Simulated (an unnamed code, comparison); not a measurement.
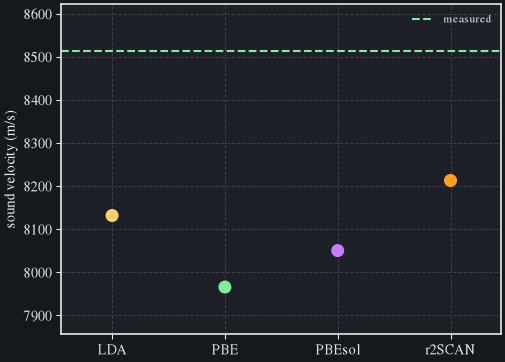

The plot gives the computed longitudinal sound velocity along [111] by several levels of theory beside the measured value for BAs (zincblende), space group F-43m (No. 216).

Starting cell:
```xyz
2
Lattice="0.0000 2.3885 2.3885 2.3885 0.0000 2.3885 2.3885 2.3885 0.0000" Properties=species:S:1:pos:R:3 pbc="T T T"
B     0.0000    0.0000    0.0000
As    1.1943    1.1943    1.1943
```

Computed with the unnamed code: density functional and related methods for the ideal system with static nuclei, beside a published experiment.

The measurement: picosecond interferometry; earlier experiment quoted for comparison.

Settings: LDA: 420 eV, k mesh 10×10×10, own relaxed cell; PBE: 420 eV, k mesh 10×10×10, own relaxed cell; PBEsol: 420 eV, k mesh 10×10×10, own relaxed cell; r2SCAN: 500 eV, k mesh 10×10×10, own relaxed cell.

Where a cell is printed it is the start; the values come from the cell relaxed at the level named.

Q: What is the measured value?

A: The measured value is 8513 m/s.

Q: Which level comes nearest, and how far is each from the measurement?

A: Nearest: r2SCAN. From nearest to farthest: r2SCAN 8213 (−3.5 %); LDA 8132 (−4.5 %); PBEsol 8051 (−5.4 %); PBE 7966 (−6.4 %) (values in m/s).

Q: Do the levels err to one side?

A: All levels lie below the measurement.

Caveats: measured value quoted from an earlier experiment; about the measurement: Prior experimental value quoted from another paper (ref. 29), on a different sample; about the measurement and the calculation: same quantity and direction, measured on a different sample by picosecond interferometry; runs made as convergence tests (coarser mesh, lower cutoff, thinner slab) are left out here.

Notes kept with the whole set of runs made for this paper; some concern runs or levels that aren't shown here:
- Warning in the output of PBE, cutoff lowered to 240 eV elastic on 10×10×10: Warning: basis.ecutwfc = 240 eV is below the records' recommended 420 eV, and the density's cutoff is lower with it unless basis.ecutrho_ratio is high enough to keep the records' density cutoff: compare with a run at a higher cutoff
- The PBE, cutoff lowered to 240 eV energy-volume fit is poor and is not used.
- The levels marked 'coarse k mesh' or 'cutoff lowered' are unconverged on purpose, to show what the saving costs.
- The runs used are flagged as follows: the cutoff lies below the one recommended for the datasets (PBE, cutoff lowered to 240 eV elastic on 10×10×10).

Time and hardware: 14 of the runs behind this (unnamed code; inputs of 2 atoms) took 1.2 s to 2.4 min of wall time each (median 15 s), on 1 to 4 threads of various Arm Neoverse and Intel Xeon processors. Among them: PBEsol cell relaxation, 2.7 s on 2 threads; PBE+D3(BJ) cell relaxation, 6.8 s on one thread; PBE cell relaxation (3 runs), 1.2 to 19 s each on one thread; PBE elastic-constant run (3 runs), 14 to 65 s each on one thread; PBEsol elastic-constant run, 64 s on one thread; r2SCAN elastic-constant run, 2.4 min on one thread. Launch command of the longest: `dft run input.yaml --threads 1 --pin off --max-ram 2560MiB --backend cpu --events-out ev --progress --plain --runs-dir out`. The times give a sense of scale, and aren't a controlled comparison. The hosts were shared with other jobs. The unnamed code was a development build.
